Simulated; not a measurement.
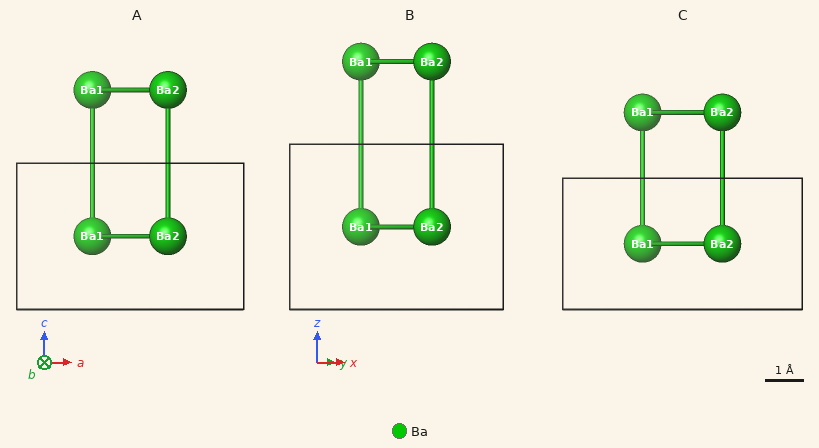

A scan of a crystal of Ba (P6/mmm): the ratio of the cell's length along z to its lengths across, counted as 1 for the reference, is changed at fixed volume (a c/a path), with the atoms kept at their fractional coordinates. x, y and z are the Cartesian axes of the input. The picture is a ball-and-stick view of the cell of the calculation, repeated 1 × 1 × 2 with one cell outlined, seen along the b axis.

All numbers below come from DFT LDA, scalar-relativistic, plane waves, PAW. (plane-wave cutoff 420 eV; k-point mesh 9 × 9 × 14; occupations gaussian; smearing width 0.15 eV; no spin polarisation). Energies (free energies at the smearing named) are counted from the cell as listed in its source, which wasn't relaxed.

Question: Rank the frames from lowest to highest energy.

Answer: Lowest first: A (the relative ratio 1.00, 0.0 meV/atom), C (the relative ratio 0.85, 66.4 meV/atom), B (the relative ratio 1.20, 119.6 meV/atom). Over the whole scan: the lowest computed point lies at the relative ratio 0.96 (−1.4 meV/atom). The distortion keeps the space group P6/mmm. At the relative ratio 1.20 the cell of the drawing goes a 6.996 → 6.584 Å, b 6.996 → 6.584 Å, c 3.909 → 4.415 Å.

Time and hardware: 6 of the runs behind this (LDA single point; inputs of 2 atoms) needed 13 to 17 s of wall time each (median 15 s), on one thread (processor not recorded). Launch command: `dft run input.yaml --threads 1 --pin off --max-ram 1228MiB --backend cpu --events-out ev --progress --plain --runs-dir out`. The program was a development build.
